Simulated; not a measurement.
## Run report: W$_{16}$CO, single-point calculation (part 2 of 2)

The same run, continued: W$_{16}$CO (slab, 18 atoms in the cell); DFT PBE+D3(BJ), scalar-relativistic, plane waves, PAW, PAW set soft_1, no spin polarisation; cutoff 420 eV, 5×4×1 k-mesh, Gaussian smearing of 0.1 eV. The structure derives from an entry of the Crystallography Open Database.

Geometry of the input (Å; fractional positions):
```
5.6644  0.0000  0.0000
0.0000  8.0107  0.0000
0.0000  0.0000  23.1293
W  0.2500  0.2500  0.1729
W  0.2500  0.7500  0.1729
W  0.7500  0.2500  0.1729
W  0.7500  0.7500  0.1729
W  0.0000  0.0000  0.2342
W  0.0000  0.5000  0.2342
W  0.5000  0.0000  0.2342
W  0.5000  0.5000  0.2342
W  0.2500  0.2500  0.2959
W  0.2500  0.7500  0.2959
W  0.7500  0.2500  0.2959
W  0.7500  0.7500  0.2959
W  0.0000  0.0000  0.3450
W  0.0000  0.5000  0.3450
W  0.5000  0.0000  0.3450
W  0.5000  0.5000  0.3450
O  0.0833  0.1000  0.5050
C  0.0833  0.1000  0.5547
```

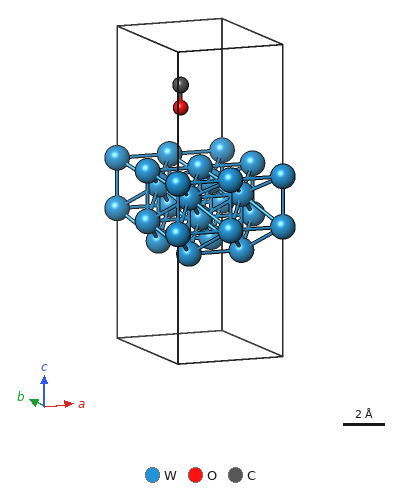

**Figure 1.** The input geometry (ball-and-stick view of the cell of the calculation, with the vacuum cut short, seen slightly off an axis). An atom can appear more than once, as a periodic image.

The program's output, continued
```
SCF iter   1: F=—  HF=-166989.337647 eV  |F-HF|=—  |Δ(HF+E_count)|=         —  Δρ=4.76e-2  dr2=1.47e2  ethr=3.10e-3  p=-0.000 e·Å  D=-6.45e-8 V/Å  ΔV_dip=0.00 eV  dr2_dipole=6.60e0  V_vac-E_F(+/−)=7.01/7.01 eV  ⟨swp⟩=8.4  Hψ=7409  notcnv=0
efield: sawtooth ramp at fractional position 0.8438 (placed from the atoms, in the widest stretch of the axis that holds none; the zero of the levels goes with the place), width 0.0400; the density the first Hamiltonian is built on has a dipole p = -0.000 e·Å; the dipole correction subtracts the counter field D = -6.45e-8 V/Å, which shifts the + side's vacuum level by +0.00 eV against the − side's; the planar-averaged density in the ramp window peaks in size at 2.2e-7 e/Å³
preconditioner: auto → LDOS  [metal: Δε(μ)=0.053 eV  Ē_g=4.903 eV  σ=0.100 eV  W_gap=0.29  n_scr=172 (ndim 8)  ℏωp=11.7 eV  f_vac=0.617  D(μ)=9.16/eV (n_scr^D=32)  β→1.0]
SCF iter   2: F=—  HF=-167034.128033 eV  |F-HF|=—  |Δ(HF+E_count)|=    4.48e1  Δρ=9.39e-2  dr2=1.27e3  ethr=3.10e-3  p=-0.877 e·Å  D=-1.51e-1 V/Å  ΔV_dip=3.50 eV  dr2_dipole=2.33e2  V_vac-E_F(+/−)=1.82/-1.68 eV  ⟨swp⟩=14.0  Hψ=9682  notcnv=0  defer=136  recentre
SCF iter   3: F=—  HF=-166976.871343 eV  |F-HF|=—  |Δ(HF+E_count)|=    5.73e1  Δρ=2.29e-2  dr2=3.75e1  ethr=3.10e-3  p=-0.105 e·Å  D=-1.82e-2 V/Å  ΔV_dip=0.42 eV  dr2_dipole=1.88e0  V_vac-E_F(+/−)=6.19/5.79 eV  ⟨swp⟩=8.2  Hψ=6627  notcnv=0  defer=138
SCF iter   4: F=—  HF=-166973.589424 eV  |F-HF|=—  |Δ(HF+E_count)|=    3.28e0  Δρ=7.67e-3  dr2=2.72e0  ethr=3.10e-3  p=0.217 e·Å  D=3.73e-2 V/Å  ΔV_dip=-0.86 eV  dr2_dipole=3.75e-1  V_vac-E_F(+/−)=4.53/5.39 eV  ⟨swp⟩=5.6  Hψ=3093  notcnv=0  defer=149
SCF iter   5: F=—  HF=-166973.466014 eV  |F-HF|=—  |Δ(HF+E_count)|=   1.23e-1  Δρ=4.64e-3  dr2=1.13e0  ethr=1.16e-3  p=-0.132 e·Å  D=-2.28e-2 V/Å  ΔV_dip=0.53 eV  dr2_dipole=2.25e-1  V_vac-E_F(+/−)=4.46/3.94 eV  ⟨swp⟩=2.4  Hψ=2489  notcnv=0  defer=154
SCF iter   6: F=—  HF=-166973.595099 eV  |F-HF|=—  |Δ(HF+E_count)|=   1.29e-1  Δρ=9.18e-3  dr2=9.66e-1  ethr=4.82e-4  p=-0.129 e·Å  D=-2.23e-2 V/Å  ΔV_dip=0.51 eV  dr2_dipole=3.28e-3  V_vac-E_F(+/−)=4.04/3.53 eV  ⟨swp⟩=4.5  Hψ=2481  notcnv=0  defer=155
SCF iter   7: F=—  HF=-166973.421268 eV  |F-HF|=—  |Δ(HF+E_count)|=   1.74e-1  Δρ=1.02e-3  dr2=2.16e-2  ethr=4.13e-4  p=-0.207 e·Å  D=-3.56e-2 V/Å  ΔV_dip=0.82 eV  dr2_dipole=5.27e-3  V_vac-E_F(+/−)=4.30/3.49 eV  ⟨swp⟩=3.0  Hψ=1959  notcnv=0  defer=154
SCF iter   8: F=—  HF=-166973.416890 eV  |F-HF|=—  |Δ(HF+E_count)|=   4.38e-3  Δρ=6.24e-4  dr2=1.62e-2  ethr=9.24e-6  p=-0.133 e·Å  D=-2.30e-2 V/Å  ΔV_dip=0.53 eV  dr2_dipole=4.65e-3  V_vac-E_F(+/−)=4.31/3.79 eV  ⟨swp⟩=3.0  Hψ=2060  notcnv=0  defer=154
SCF iter   9: F=—  HF=-166973.418380 eV  |F-HF|=—  |Δ(HF+E_count)|=   1.49e-3  Δρ=2.30e-4  dr2=1.80e-3  ethr=6.91e-6  p=-0.064 e·Å  D=-1.10e-2 V/Å  ΔV_dip=0.25 eV  dr2_dipole=1.80e-4  V_vac-E_F(+/−)=4.34/4.09 eV  ⟨swp⟩=2.8  Hψ=2035  notcnv=0  defer=154
SCF iter  10: F=—  HF=-166973.418490 eV  |F-HF|=—  |Δ(HF+E_count)|=   1.10e-4  Δρ=1.12e-4  dr2=6.34e-4  ethr=7.71e-7  p=-0.059 e·Å  D=-1.01e-2 V/Å  ΔV_dip=0.23 eV  dr2_dipole=1.02e-4  V_vac-E_F(+/−)=4.34/4.11 eV  ⟨swp⟩=2.3  Hψ=2003  notcnv=0  defer=154
SCF iter  11: F=—  HF=-166973.418551 eV  |F-HF|=—  |Δ(HF+E_count)|=   6.07e-5  Δρ=3.29e-5  dr2=1.05e-5  ethr=2.71e-7  p=-0.059 e·Å  D=-1.01e-2 V/Å  ΔV_dip=0.23 eV  dr2_dipole=1.38e-7  V_vac-E_F(+/−)=4.34/4.11 eV  ⟨swp⟩=2.0  Hψ=1613  notcnv=0  defer=154
SCF iter  12: F=—  HF=-166973.418567 eV  |F-HF|=—  |Δ(HF+E_count)|=   1.63e-5  Δρ=1.18e-5  dr2=1.96e-6  ethr=4.50e-9  p=-0.059 e·Å  D=-1.02e-2 V/Å  ΔV_dip=0.24 eV  dr2_dipole=1.63e-7  V_vac-E_F(+/−)=4.34/4.11 eV  ⟨swp⟩=3.5  Hψ=3063  notcnv=0  defer=154
SCF iter  13: F=—  HF=-166973.418569 eV  |F-HF|=—  |Δ(HF+E_count)|=   1.72e-6  Δρ=5.18e-6  dr2=4.22e-7  ethr=8.39e-10  p=-0.059 e·Å  D=-1.02e-2 V/Å  ΔV_dip=0.24 eV  dr2_dipole=6.36e-9  V_vac-E_F(+/−)=4.34/4.11 eV  ⟨swp⟩=2.2  Hψ=2261  notcnv=0  defer=154
SCF iter  14: F=-166973.418570 eV  HF=-166973.418570 eV  |F-HF|=2.76e-7  |Δ(HF+E_count)|=   5.27e-7  Δρ=2.06e-6  dr2=3.04e-8  ethr=4.27e-11  p=-0.059 e·Å  D=-1.02e-2 V/Å  ΔV_dip=0.24 eV  dr2_dipole=1.25e-11  V_vac-E_F(+/−)=4.34/4.11 eV  ⟨swp⟩=39.2  Hψ=16213  notcnv=0
the search or the solves at the SCF's close seem to have found levels that the self-consistency loop had missed (the run counts 1). By its estimate they hold under 1e-12 electrons; where the run keeps them, the occupations were computed again with them
SCF 1 converged in 14 iterations: F = -166973.418570 eV  dr2 = 3.04e-8
  greatest PAW one-centre occupation: 0.999 electrons in one spin orbital (limit 2), on the W atom at site 6 (counted from 0), in its partial waves of l = 0
WARN: The output density's exchange-correlation potential varies sharply where the density is thin. Do not read a vacuum level from v_tot or v_xc, or from such a field of the output density. On a cell that repeats whose density bears no net charge and no dipole along the vacuum's axis use v_es (v_loc + v_h of the components); under efield.dipole_correction with no amplitude use v_es + v_field, which holds any external_charges[].barrier, or the levels of the report's work_function block, which leave it out; under a non-zero efield.amplitude the vacuum is tilted and has no level; on a cell that repeats and bears such a dipole with no correction it is tilted too, and efield.dipole_correction with no amplitude gives each side of its ramp a level where efield: is served; in a cell that repeats whose density bears a net charge (total_charge, or a fill off its count) it is curved and has none; of a slab under crystal.periodic whose density bears no net charge use v_es, which has a level on each side, short of where the two are joined; of another it falls or rises all the way out and has none; of a slab beside external_charges read slab_vacuum_level instead, which it has where they leave it neutral. The grid or the basis barely resolves most such structure, and the values can differ between equally converged runs; as a rule a tighter scf.convergence.dr2_threshold does not remove it. Where the density itself ripples (under the LDA too) a higher basis.ecutwfc lessens it. The files hold the spikes' plane waves up to the density's cutoff. Files: v_tot_of_output_density and the like, and their columns of v_z.tsv (output.write_potential); v_xc_of_output_density and the like, and their columns of v_comp_z.tsv (output.write_potential_components). Measured: with its Gaussian average of σ = 0.25 Å subtracted twice, the exchange-correlation potential is over 0.1 eV at 2698 of the grid points where the equally averaged density (valence and model cores) is under 1e-3 e/Å³, and 1.21 eV at the most among them, at an averaged density of 5.6e-4 e/Å³. The input density's (outcome.potential() and, of a run that writes arrays, v_tot and v_xc) is over 0.1 eV, so measured, at 3229 points of its own thin density, 1.21 eV at the most. See output.write_potential in the manual, Limitations
SCF converged after 14 iterations
Free energy (F): -166973.418570 eV
Harris-Foulkes:  -166973.418570 eV  (|F-HF|=2.76e-7)
Internal energy: -166973.313678 eV  (E = F + TS)
E sigma→0 (E₀):  -166973.366124 eV
Entropy (-TS):   -0.104892 eV (-5.827 meV/atom)
Fermi energy:    2.424358 eV
Dipole field:    D = -0.010218 V/Å  (p = -0.059264 e·Å, saw-weighted, corrected)
Work function:   Φ+ = 4.3416 eV   Φ− = 4.1053 eV
Levels:          The Fermi level and band energies are counted from a zero that moves with the ramp; work functions are not
--- Per-component energies (eV) ---
  E_band       = -5775.221237
  E_kinetic    = 6972.447217
  E_local      = -234397.112559  (includes V_loc(G=0)·N_el)
  E_nonlocal   = -314.918239
  E_hartree    = 114216.320567
  E_xc         = -4372.192044
  E_vxc        = -3810.484593  (∫ρ·V_xc dr)
  E_paw        = -137508.915975  (= ΣΔE_a)
  E_vpaw       = -2652.787936  (= ΣTr[D̂ρ^β])
  E_aug_tail   = 0.003217  (compensation charges beyond the density's cutoff)
  E_efield     = 0.000303  (sawtooth field / dipole correction)
  E_vefield    = -5.008666  (∫n·V_field dr)
  E_ewald      = 88437.379589
  E_disp       = -6.325753  (pairwise vdW)
  E_smearing   = -0.104892  (= −TS)
  E_closure    = -0.000000  (closes the sum)
  Σ components = -166973.418570   (vs F -166973.418570, Δ=0.00e0)
--- Forces (eV/Å), atoms counted from 1 ---
  atom   1  W      0.00153569     0.00216036     1.99277881
  atom   2  W      0.00049415    -0.00108676     1.98845332
  atom   3  W     -0.00088807     0.00019396     1.98957059
  atom   4  W     -0.00005380    -0.00002011     1.98852856
  atom   5  W     -0.00236474     0.00114551    -2.05068071
  atom   6  W      0.00066696    -0.00030558    -2.03813841
  atom   7  W      0.00220694     0.00023511    -2.03774679
  atom   8  W     -0.00036933     0.00225495    -2.04483905
  atom   9  W      0.00539119     0.00772642     0.06823550
  atom  10  W      0.00322390     0.00135357     0.07929546
  atom  11  W     -0.00413834    -0.00109822     0.07361807
  atom  12  W     -0.00218588     0.01231850     0.07889194
  atom  13  W     -0.00588346    -0.01108853     0.01490526
  atom  14  W     -0.00029350    -0.00183316    -0.02072286
  atom  15  W      0.00648525    -0.00240726    -0.02557632
  atom  16  W     -0.00012484    -0.00735510    -0.01582273
  atom  17  O     -0.00509186    -0.00316266     1.49976348
  atom  18  C      0.00139342     0.00097037    -1.54082277
  max |Σ_I F_I| component: 3.09e-4 eV/Å
--- Band table (eV; the first three rows and the last of 11) ---
  k-point 0: bands = ["-71.3905", "-71.3827", "-71.3450", "-71.3448", "-71.2094", "-71.1873", "-71.1483", "-71.1470", "-71.1123", "-71.0869", "-71.0644", "-71.0487", "-71.0472", "-71.0253", "-71.0238", "-71.0089", "-36.1188", "-36.0924", "-36.0556", "-36.0374", "-35.9891", "-35.9840", "-35.9680", "-35.8830", "-35.8160", "-35.7897", "-35.7868", "-35.7699", "-35.7494", "-35.7250", "-35.6950", "-35.6820", "-35.6456", "-35.6005", "-35.5239", "-35.4969", "-35.3846", "-35.3801", "-35.3762", "-35.3743", "-35.3165", "-35.3005", "-35.2673", "-35.2398", "-35.2325", "-35.2172", "-35.2022", "-35.1497", "-35.1354", "-35.1258", "-35.0993", "-35.0818", "-34.9968", "-34.9877", "-34.9876", "-34.9869", "-34.9739", "-34.9686", "-34.9647", "-34.9571", "-34.9410", "-34.9154", "-34.7884", "-34.7725", "-22.4579", "-7.5969", "-5.6897", "-5.0896", "-5.0856", "-3.3346", "-3.3038", "-3.0894", "-2.8815", "-2.7012", "-2.5139", "-2.5042", "-2.4071", "-2.4040", "-2.3537", "-2.3306", "-1.9081", "-1.6245", "-1.3584", "-1.2024", "-1.1319", "-0.5990", "-0.5669", "-0.4553", "-0.2267", "-0.1766", "-0.1643", "-0.0770", "0.0518", "0.1065", "0.3293", "0.4130", "0.4265", "0.4361", "0.6420", "0.8975", "1.0440", "1.0507", "1.2118", "1.5023", "1.5460", "1.5474", "1.7279", "1.7656", "1.8045", "1.8397", "1.9580", "1.9916", "2.1674", "2.2877", "2.2966", "2.3178", "2.4617", "2.5711", "2.6148", "2.7333", "3.3046", "3.3400", "3.5034", "3.6148", "3.6264", "3.7563", "3.9081", "3.9258", "3.9655", "3.9811", "4.0015", "4.0968", "4.2722", "4.3137", "4.4454", "4.4634", "4.6275", "4.6448", "4.8782", "4.8987", "4.9402"]
  k-point 1: bands = ["-71.3893", "-71.3839", "-71.3450", "-71.3448", "-71.2063", "-71.1905", "-71.1483", "-71.1470", "-71.1112", "-71.0971", "-71.0501", "-71.0484", "-71.0472", "-71.0253", "-71.0238", "-71.0143", "-36.1032", "-36.0644", "-36.0372", "-36.0280", "-36.0129", "-35.9671", "-35.9668", "-35.8746", "-35.8683", "-35.8259", "-35.8132", "-35.7979", "-35.7957", "-35.6964", "-35.6933", "-35.6534", "-35.6078", "-35.5758", "-35.5600", "-35.4871", "-35.4603", "-35.3944", "-35.3801", "-35.3356", "-35.3040", "-35.2854", "-35.2282", "-35.2234", "-35.2160", "-35.1891", "-35.1859", "-35.1821", "-35.1422", "-35.1044", "-35.0977", "-35.0882", "-35.0234", "-34.9980", "-34.9944", "-34.9826", "-34.9733", "-34.9720", "-34.9667", "-34.9557", "-34.9174", "-34.8987", "-34.8052", "-34.7994", "-22.4579", "-7.5969", "-5.4836", "-5.0895", "-5.0855", "-4.0787", "-3.0461", "-3.0087", "-2.7516", "-2.6397", "-2.5024", "-2.3721", "-2.3651", "-2.3619", "-2.2824", "-2.2078", "-1.9306", "-1.6158", "-1.4310", "-1.4301", "-1.2430", "-1.0551", "-0.6758", "-0.6225", "-0.5518", "-0.3722", "-0.3289", "0.0010", "0.1689", "0.1746", "0.2308", "0.5091", "0.7354", "0.9194", "0.9422", "1.0377", "1.0493", "1.1035", "1.1320", "1.2521", "1.4984", "1.6500", "1.7913", "1.8355", "1.8466", "1.8782", "1.9036", "2.2664", "2.2778", "2.3333", "2.5866", "2.6115", "2.6884", "2.7383", "2.7957", "2.8354", "2.9691", "3.2532", "3.2872", "3.4200", "3.4537", "3.5881", "3.7592", "3.7699", "3.8623", "4.0807", "4.1153", "4.2182", "4.2328", "4.3195", "4.3886", "4.4427", "4.4669", "4.5495", "4.7178", "4.7319", "4.9010"]
  k-point 2: bands = ["-71.3866", "-71.3866", "-71.3449", "-71.3449", "-71.1989", "-71.1981", "-71.1483", "-71.1470", "-71.1072", "-71.1067", "-71.0487", "-71.0473", "-71.0298", "-71.0287", "-71.0252", "-71.0238", "-36.0617", "-36.0609", "-36.0150", "-36.0141", "-35.9998", "-35.9990", "-35.9209", "-35.9205", "-35.8828", "-35.8825", "-35.8404", "-35.8401", "-35.7651", "-35.7647", "-35.6055", "-35.6052", "-35.5948", "-35.5942", "-35.5629", "-35.5625", "-35.4244", "-35.4240", "-35.3690", "-35.3688", "-35.2589", "-35.2581", "-35.2438", "-35.2432", "-35.1924", "-35.1918", "-35.1447", "-35.1444", "-35.1220", "-35.1218", "-35.0759", "-35.0750", "-35.0489", "-35.0482", "-35.0122", "-35.0116", "-34.9723", "-34.9714", "-34.9460", "-34.9451", "-34.8615", "-34.8608", "-34.8522", "-34.8515", "-22.4579", "-7.5969", "-5.0898", "-5.0855", "-4.9026", "-4.9019", "-2.9857", "-2.9853", "-2.5082", "-2.4767", "-2.4679", "-2.4540", "-2.4533", "-2.2024", "-2.2017", "-1.8496", "-1.8483", "-1.7086", "-1.7083", "-1.6709", "-1.6706", "-1.0012", "-1.0010", "-0.6596", "-0.6591", "-0.5779", "-0.5778", "0.1410", "0.1459", "0.5759", "0.5797", "0.6153", "0.6156", "0.6772", "0.6773", "0.9482", "0.9483", "1.3252", "1.3262", "1.5198", "1.5201", "1.8377", "1.8383", "1.9201", "1.9213", "2.1025", "2.1044", "2.4416", "2.4417", "2.5344", "2.5347", "2.7413", "2.7428", "2.9450", "2.9470", "3.0140", "3.0243", "3.3158", "3.3159", "3.3455", "3.3459", "3.3701", "3.3719", "3.4373", "3.4700", "3.6865", "3.7002", "4.2503", "4.2519", "4.3453", "4.4412", "4.5561", "4.5565", "4.6761", "4.6848", "4.8697", "4.8975"]
  k-point 10: bands = ["-71.3740", "-71.3704", "-71.3603", "-71.3583", "-71.1862", "-71.1757", "-71.1681", "-71.1623", "-71.0945", "-71.0811", "-71.0770", "-71.0660", "-71.0401", "-71.0321", "-71.0141", "-71.0126", "-36.0255", "-35.9682", "-35.9400", "-35.9329", "-35.8947", "-35.8929", "-35.8509", "-35.8398", "-35.8392", "-35.8032", "-35.7874", "-35.7620", "-35.7196", "-35.6178", "-35.6138", "-35.6092", "-35.6005", "-35.5712", "-35.5295", "-35.5117", "-35.4530", "-35.4529", "-35.4307", "-35.4234", "-35.4030", "-35.3784", "-35.3192", "-35.3187", "-35.3041", "-35.2739", "-35.2411", "-35.2115", "-35.1923", "-35.1725", "-35.1209", "-35.1186", "-35.0990", "-35.0605", "-35.0238", "-35.0201", "-34.9610", "-34.9487", "-34.9425", "-34.9376", "-34.9367", "-34.8846", "-34.8581", "-34.8422", "-22.4579", "-7.5959", "-5.0960", "-5.0885", "-4.4257", "-3.4675", "-3.1724", "-2.6379", "-2.4878", "-2.2808", "-2.1266", "-1.8840", "-1.5587", "-1.5382", "-1.4381", "-1.3469", "-1.2456", "-1.1493", "-1.1200", "-0.9176", "-0.7839", "-0.6657", "-0.6591", "-0.6385", "-0.4378", "-0.3624", "-0.3052", "-0.1863", "-0.1289", "0.0970", "0.1695", "0.2262", "0.4191", "0.6152", "0.6691", "0.6824", "0.8288", "1.0829", "1.1604", "1.1629", "1.2323", "1.3487", "1.3569", "1.3773", "1.4287", "1.5762", "1.6328", "1.7255", "1.8458", "1.9389", "1.9563", "2.0464", "2.0641", "2.2225", "2.2739", "2.5760", "2.6560", "2.6719", "2.8178", "2.9820", "3.1410", "3.3822", "3.3878", "3.5207", "3.7073", "3.7214", "3.8434", "3.8638", "3.9044", "4.2535", "4.2982", "4.3245", "4.3396", "4.4024", "4.5312", "4.8579", "4.9114"]
```

Results in brief

| quantity | value |
| --- | --- |
| outcome | converged |
| electrons treated | 234 |
| free energy | −166973.4186 eV |
| work function, top face | 4.34 eV |
| work function, bottom face | 4.11 eV |
| Fermi energy | 2.424 eV |
| gap on the k-point mesh | none (metallic) |
| work function (upper face) | 4.34 eV |
| largest force (length of the vector) | 2.051 eV/Å |
| hardware | 4 threads of Intel Xeon (Granite Rapids), 32 GiB of memory available, shared host |
| wall time | 44 s (CPU time 2.8 min) |
| peak memory | 3.4 GiB |

Notes

Notes on the run: the exchange-correlation potential is rough where the density is thin. Spin–orbit coupling is left out, which matters for W.
